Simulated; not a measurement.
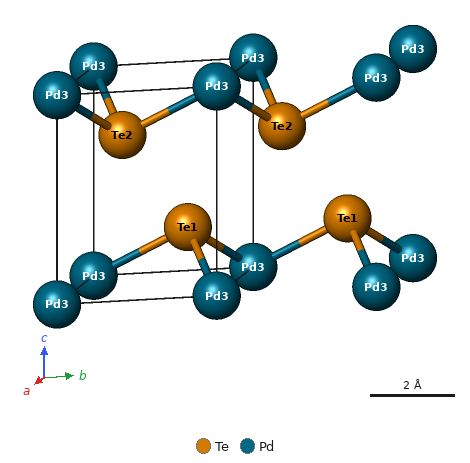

Figure 1. The structure (ball-and-stick view of the cell of the calculation, repeated 1 × 2 × 1, seen slightly off an axis; atoms are numbered from 1 in the order of the input).

## What a change does: band-structure calculation on PdTe2

System: PdTe2 (P-3m1, 3 atoms in the cell).
Method of run A: DFT, PBE, all-electron PAW with datasets made for the crystal, scalar-relativistic, no spin polarisation.

The structure derives from an entry of the Crystallography Open Database. Text and figures count atoms from 1; the logs count them from 0 in places.

Input file, run A:
```yaml
crystal:
  lattice:
    - [4.0279998586, 0.0, 0.0]
    - [-2.0139999293, 3.488350204, 0.0]
    - [0.0, 0.0, 5.118]
  atoms:
    - { symbol: Te, position: [0.3333333333, 0.6666666667, 0.25] }
    - { symbol: Te, position: [0.6666666667, 0.3333333333, 0.75] }
    - { symbol: Pd, position: [0.0, 0.0, 0.0] }
kpoints:
  mp_grid: { grid: [12, 12, 8] }
  band_path:
    path:
      - [0.0, 0.0, 0.0]
      - [0.5, 0.0, 0.0]
      - [0.3333333333, 0.3333333333, 0.0]
      - [0.0, 0.0, 0.0]
      - [0.0, 0.0, 0.5]
      - [0.5, 0.0, 0.5]
      - [0.3333333333, 0.3333333333, 0.5]
      - [0.0, 0.0, 0.5]
      - [0.5, 0.0, 0.5]
    npoints: 8
scf:
  occupations: { method: fermi_dirac, width: 0.03 }
hamiltonian:
  xc: pbe
  pseudopotentials: { kind: all_electron, datasets: crystal }
output:
  forces: true
  stress: true
  eigenvalues: true
  efg: { contact_densities: true }
```

Command:
```bash
dft run input.yaml --threads 1 --pin off --max-ram 3072MiB --backend cpu --events-out ev --progress --plain --runs-dir out
```

Hardware: 1 thread of Intel Xeon @ 2.90GHz (Ice Lake), 192 GiB of memory available, shared host.

Output, shortened to warnings, some set-up lines, iterations and results (run A):
```
Basis set: ecut = 240 eV, 577 PW (Γ), exchange–correlation on 48×48×54 points (8 copies of the dense FFT grid, shifted against one another)
Symmetry: 12 space group operations
k-points: 131 of 1152
Initial density: superposition of atomic densities (neutral atoms: chi_scale 0, normalization atom)
[...]
SCF iter   1: F=—  HF=-507076.516952 eV  |F-HF|=—  |Δ(HF+E_count)|=         —  Δρ=4.95e-2  dr2=1.56e0  ethr=1.05e-2  ⟨swp⟩=4.2  Hψ=12744  notcnv=0
SCF iter   2: F=—  HF=-507076.314788 eV  |F-HF|=—  |Δ(HF+E_count)|=   2.02e-1  Δρ=1.41e-2  dr2=1.57e-1  ethr=7.08e-3  ⟨swp⟩=3.0  Hψ=4143  notcnv=0
SCF iter   3: F=—  HF=-507076.263156 eV  |F-HF|=—  |Δ(HF+E_count)|=   5.16e-2  Δρ=1.06e-2  dr2=6.91e-2  ethr=7.13e-4  ⟨swp⟩=3.1  Hψ=4238  notcnv=0  defer=7
SCF iter   4: F=—  HF=-507076.249801 eV  |F-HF|=—  |Δ(HF+E_count)|=   1.34e-2  Δρ=4.25e-3  dr2=2.63e-2  ethr=3.14e-4  ⟨swp⟩=3.1  Hψ=5428  notcnv=0  defer=8
SCF iter   5: F=—  HF=-507076.250601 eV  |F-HF|=—  |Δ(HF+E_count)|=   8.00e-4  Δρ=8.76e-4  dr2=1.34e-3  ethr=6.53e-6  ⟨swp⟩=2.6  Hψ=8482  notcnv=0  defer=5
SCF iter   6: F=—  HF=-507076.250491 eV  |F-HF|=—  |Δ(HF+E_count)|=   1.10e-4  Δρ=8.27e-4  dr2=4.97e-4  ethr=6.11e-6  ⟨swp⟩=3.0  Hψ=3958  notcnv=0  defer=3
SCF iter   7: F=—  HF=-507076.250555 eV  |F-HF|=—  |Δ(HF+E_count)|=   6.34e-5  Δρ=6.63e-4  dr2=3.43e-4  ethr=2.26e-6  ⟨swp⟩=2.0  Hψ=3459  notcnv=0  defer=2
SCF iter   8: F=—  HF=-507076.250497 eV  |F-HF|=—  |Δ(HF+E_count)|=   5.78e-5  Δρ=1.23e-4  dr2=1.17e-5  ethr=1.56e-6  ⟨swp⟩=2.1  Hψ=3460  notcnv=0  defer=2
SCF iter   9: F=—  HF=-507076.250495 eV  |F-HF|=—  |Δ(HF+E_count)|=   1.71e-6  Δρ=2.34e-5  dr2=8.77e-7  ethr=5.32e-8  ⟨swp⟩=3.0  Hψ=4448  notcnv=0  defer=2
SCF iter  10: F=-507076.250495 eV  HF=-507076.250495 eV  |F-HF|=1.21e-8  |Δ(HF+E_count)|=   9.12e-8  Δρ=7.50e-6  dr2=6.42e-8  ethr=3.99e-9  ⟨swp⟩=2.9  Hψ=3702  notcnv=0
SCF 1 converged in 10 iterations: F = -507076.250493 eV  dr2 = 6.42e-8
  Residual-converged pass: ⟨swp⟩=4.0  Hψ=5747  notcnv=0  max |occ|·‖R‖ = 6.3e-6 eV (tolerance 6.5e-6 eV)  dr2=6.25e-8  dr2_onsite=2.35e-8  max |Δocc| = 6.2e-9
NSCF: frozen V_eff on 65 k-points
SCF converged after 10 iterations
Free energy (F): -507076.250493 eV
Harris-Foulkes:  -507076.250493 eV  (|F-HF|=1.21e-8)
Internal energy: -507076.245256 eV  (E = F + TS)
E sigma→0 (E₀):  -507076.247874 eV
Entropy (-TS):   -0.005238 eV (-1.746 meV/atom)
Past the cutoff: the bands carry plane waves up to 1.75 times it, of which those up to 1.5 times it add -0.000342 eV an atom, each by itself; the spheres take 0.000294 eV an atom off the energy for waves past 1.75 times it
By the cutoff:   a pressure is off by up to 0.007 GPa (1.2 times the spheres' own share and the shells' term, over an atom's volume, and 0.004 GPa: a bound that held against runs at twice the plane waves)
Past the cutoffs: a stress includes 0.0033 GPa for waves and charges beyond them, in addition to the slope of what the spheres take
In the spheres:  the bands' charges fall short by 1.6e-6 e at most (sound up to 1e-3), those of shells solved beside the bands by 5.5e-7 e (sound up to 5e-4)
Fermi energy:    15.534381 eV
--- Per-component energies (eV) ---
  E_band       = 228.072888
  E_kinetic    = 275.808786
  E_local      = -5042.979101  (includes V_loc(G=0)·N_el)
  E_nonlocal   = 276.105463
  E_hartree    = 2435.165400
  E_xc         = -280.626077
  E_vxc        = -284.081662  (∫ρ·V_xc dr)
  E_paw        = -513219.300945  (= ΣΔE_a)
  E_vpaw       = -14024.345449  (= ΣTr[D̂ρ^β])
  E_ewald      = -5677.655658
  E_smearing   = -0.005238  (= −TS)
  E_closure    = 14157.236877  (closes the sum)
  Σ components = -507076.250493   (vs F -507076.250493, Δ=0.00e0)
  The terms above E_closure are by the made datasets' own strengths, without shells solved beside the bands.
--- Forces (eV/Å), atoms counted from 1 ---
  atom   1  Te     0.00000000     0.00000000     1.02000986
  atom   2  Te     0.00000000     0.00000000    -1.02000986
  atom   3  Pd     0.00000000     0.00000000     0.00000000
  max |Σ_I F_I| component: 4.44e-16 eV/Å
--- Stress (GPa, compression-positive) ---
        8.025950       0.000000       0.000000
       -0.000000       8.025950       0.000000
        0.000000       0.000000       6.443233
  P = ⅓ Tr σ = 7.4984 GPa (74.984 kbar)
  It holds what live shells' own plane waves past their cutoff add
--- PAW observables at the nuclei: V_zz in 10²¹ V/m², potentials from the cell's mean, atoms counted from 1 ---
  atom   1  Te V_zz =    +8.208960   η = 0.0000   by run symmetry: allowed
            electrostatic potential = -8651.724790 V   contact ρ = 1468601.094660 e/Å³
[...]
```

Run B used a changed input.

The two runs side by side:

| quantity | run A | run B |
| --- | --- | --- |
| outcome | converged | converged |
| free energy per atom (eV) | −169025.4168 | −169025.4171 |
| energy per atom, smearing taken to zero (eV) | −169025.4160 | −169025.4160 |
| pressure (GPa) | 7.50 | 7.56 |
| largest force (eV/Å) | 1.020 | 0.997 |
| SCF iterations | 10 | 10 |
| irreducible k-points | 131 | 40 |
| plane waves at Γ | 577 | 577 |
| wall time (shared host) | 47 s | 36 s |

Which change of the input explains these differences?

The change (lines with − go, lines with + come):
```diff
-  mp_grid: { grid: [12, 12, 8] }
+  mp_grid: { grid: [8, 8, 5] }
```

The free energy of run B is 0.28 meV per atom lower, which measures how much it depends on this numerical setting. The largest force goes from 1.020 to 0.997 eV/Å. The number of SCF iterations is the same. The irreducible k-points go from 131 to 40.

Output, shortened to warnings, some set-up lines, iterations and results (run B):
```
Basis set: ecut = 240 eV, 577 PW (Γ), exchange–correlation on 48×48×54 points (8 copies of the dense FFT grid, shifted against one another)
Symmetry: 12 space group operations
k-points: 40 of 320
Initial density: superposition of atomic densities (neutral atoms: chi_scale 0, normalization atom)
[...]
SCF iter   1: F=—  HF=-507076.519824 eV  |F-HF|=—  |Δ(HF+E_count)|=         —  Δρ=4.97e-2  dr2=1.57e0  ethr=1.05e-2  ⟨swp⟩=4.1  Hψ=3891  notcnv=0
SCF iter   2: F=—  HF=-507076.319364 eV  |F-HF|=—  |Δ(HF+E_count)|=   2.00e-1  Δρ=1.43e-2  dr2=1.65e-1  ethr=7.10e-4  ⟨swp⟩=2.5  Hψ=2492  notcnv=0  defer=3
SCF iter   3: F=—  HF=-507076.263496 eV  |F-HF|=—  |Δ(HF+E_count)|=   5.59e-2  Δρ=1.03e-2  dr2=6.60e-2  ethr=7.10e-4  ⟨swp⟩=3.0  Hψ=1259  notcnv=0  defer=2
SCF iter   4: F=—  HF=-507076.249968 eV  |F-HF|=—  |Δ(HF+E_count)|=   1.35e-2  Δρ=3.85e-3  dr2=2.18e-2  ethr=3.00e-4  ⟨swp⟩=3.0  Hψ=1619  notcnv=0  defer=2
SCF iter   5: F=—  HF=-507076.251350 eV  |F-HF|=—  |Δ(HF+E_count)|=   1.38e-3  Δρ=8.00e-4  dr2=1.18e-3  ethr=9.89e-5  ⟨swp⟩=3.0  Hψ=1261  notcnv=0  defer=4
SCF iter   6: F=—  HF=-507076.251312 eV  |F-HF|=—  |Δ(HF+E_count)|=   3.83e-5  Δρ=7.41e-4  dr2=3.93e-4  ethr=5.35e-6  ⟨swp⟩=3.1  Hψ=1518  notcnv=0  defer=2
SCF iter   7: F=—  HF=-507076.251366 eV  |F-HF|=—  |Δ(HF+E_count)|=   5.50e-5  Δρ=5.50e-4  dr2=2.40e-4  ethr=1.79e-6  ⟨swp⟩=2.0  Hψ=1055  notcnv=0  defer=2
SCF iter   8: F=—  HF=-507076.251326 eV  |F-HF|=—  |Δ(HF+E_count)|=   4.09e-5  Δρ=6.86e-5  dr2=4.19e-6  ethr=1.09e-6  ⟨swp⟩=2.2  Hψ=1064  notcnv=0  defer=1
SCF iter   9: F=—  HF=-507076.251326 eV  |F-HF|=—  |Δ(HF+E_count)|=   4.07e-7  Δρ=2.24e-5  dr2=7.11e-7  ethr=1.90e-8  ⟨swp⟩=3.0  Hψ=1410  notcnv=0  defer=1
SCF iter  10: F=-507076.251326 eV  HF=-507076.251326 eV  |F-HF|=1.39e-8  |Δ(HF+E_count)|=   3.29e-8  Δρ=7.00e-6  dr2=5.65e-8  ethr=3.23e-9  ⟨swp⟩=2.4  Hψ=1075  notcnv=0
SCF 1 converged in 10 iterations: F = -507076.251324 eV  dr2 = 5.65e-8
  Residual-converged pass: ⟨swp⟩=4.0  Hψ=1743  notcnv=0  max |occ|·‖R‖ = 6.4e-6 eV (tolerance 6.5e-6 eV)  dr2=5.12e-8  dr2_onsite=1.30e-8  max |Δocc| = 3.6e-9
NSCF: frozen V_eff on 65 k-points
SCF converged after 10 iterations
Free energy (F): -507076.251324 eV
Harris-Foulkes:  -507076.251324 eV  (|F-HF|=1.39e-8)
Internal energy: -507076.244759 eV  (E = F + TS)
E sigma→0 (E₀):  -507076.248041 eV
Entropy (-TS):   -0.006565 eV (-2.188 meV/atom)
Past the cutoff: the bands carry plane waves up to 1.75 times it, of which those up to 1.5 times it add -0.000340 eV an atom, each by itself; the spheres take 0.000294 eV an atom off the energy for waves past 1.75 times it
By the cutoff:   a pressure is off by up to 0.007 GPa (1.2 times the spheres' own share and the shells' term, over an atom's volume, and 0.004 GPa: a bound that held against runs at twice the plane waves)
Past the cutoffs: a stress includes 0.0033 GPa for waves and charges beyond them, in addition to the slope of what the spheres take
In the spheres:  the bands' charges fall short by 1.6e-6 e at most (sound up to 1e-3), those of shells solved beside the bands by 5.5e-7 e (sound up to 5e-4)
Fermi energy:    15.534287 eV
--- Per-component energies (eV) ---
  E_band       = 228.058085
  E_kinetic    = 275.834836
  E_local      = -5042.974032  (includes V_loc(G=0)·N_el)
  E_nonlocal   = 276.097296
  E_hartree    = 2435.151442
  E_xc         = -280.660321
  E_vxc        = -284.122497  (∫ρ·V_xc dr)
  E_paw        = -513219.310019  (= ΣΔE_a)
  E_vpaw       = -14024.350907  (= ΣTr[D̂ρ^β])
  E_ewald      = -5677.655658
  E_smearing   = -0.006565  (= −TS)
  E_closure    = 14157.271698  (closes the sum)
  Σ components = -507076.251324   (vs F -507076.251324, Δ=0.00e0)
  The terms above E_closure are by the made datasets' own strengths, without shells solved beside the bands.
--- Forces (eV/Å), atoms counted from 1 ---
  atom   1  Te     0.00000000     0.00000000     0.99748867
  atom   2  Te     0.00000000     0.00000000    -0.99748867
  atom   3  Pd     0.00000000     0.00000000     0.00000000
  max |Σ_I F_I| component: 0.00e0 eV/Å
--- Stress (GPa, compression-positive) ---
        8.082216       0.000000       0.000000
        0.000000       8.082216       0.000000
       -0.000000       0.000000       6.503850
  P = ⅓ Tr σ = 7.5561 GPa (75.561 kbar)
  It holds what live shells' own plane waves past their cutoff add
--- PAW observables at the nuclei: V_zz in 10²¹ V/m², potentials from the cell's mean, atoms counted from 1 ---
  atom   1  Te V_zz =    +7.705190   η = 0.0000   by run symmetry: allowed
            electrostatic potential = -8651.730171 V   contact ρ = 1468601.428656 e/Å³
[...]
```

For both runs: Warnings: the field gradients leave out spin–orbit coupling. For run A: The cell is under a pressure of 7.5 GPa at this level, so it is not at its volume of zero pressure. For run B: These settings are looser than, or depart from, a standard set-up, so the numbers are not reference values for this system.
